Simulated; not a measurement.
```cif
data_structure
_symmetry_space_group_name_H-M 'P 1'
_symmetry_Int_Tables_number 1
_cell_length_a 3.9296
_cell_length_b 3.9296
_cell_length_c 3.9296
_cell_angle_alpha 90.000
_cell_angle_beta 90.000
_cell_angle_gamma 90.000
_cell_volume 60.68
loop_
_atom_site_label
_atom_site_type_symbol
_atom_site_fract_x
_atom_site_fract_y
_atom_site_fract_z
_atom_site_occupancy
Zn1 Zn 0.00000 0.00000 0.00000 1
Zn2 Zn 0.50000 0.50000 0.00000 1
Zn3 Zn 0.50000 0.00000 0.50000 1
Zn4 Zn 0.00000 0.50000 0.50000 1
```

Space group Fm-3m. This isn't the usual form at ambient conditions. The cell comes from a database of computed structures, not from a measurement.

Method: DFT PBE, scalar-relativistic, plane waves, PAW.

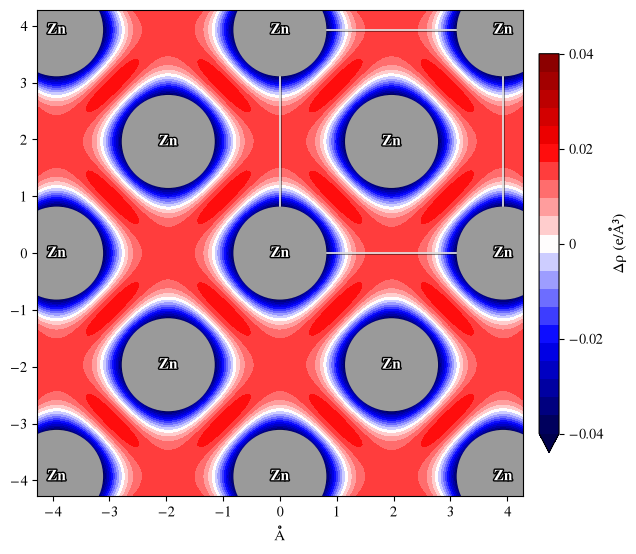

Zn. Density of the crystal less the sum of free-atom densities: a map on the (010) plane of the conventional cell, with grey discs over the atomic cores. Cores are masked to 0.8 Å (Zn).

The plotted fields are those of the smooth pseudo-waves, so they aren't physical inside the PAW spheres.

Q: Describe the bonding charge.

A: Zn–Zn (2.78 Å): Δρ is +0.02 e/Å³ at the midpoint.
- Over the whole cell, outside the masked cores, the largest gain, 0.03 e/Å³, lies 1.7 Å from a zinc nucleus, and the largest loss lies at the edge of the masked core of Zn.
- The rearranged charge, half the integral of |Δρ|, is about 0.16 e an atom.

The run behind this took 4 s of wall time on one thread of Arm Neoverse V1, with a peak memory of 0.28 GiB. Launch command: `dft run input.yaml --threads 1 --pin off --max-ram 2560MiB --backend cpu --events-out ev --progress --plain --runs-dir out`. The host was shared with other jobs. The program was a development build.
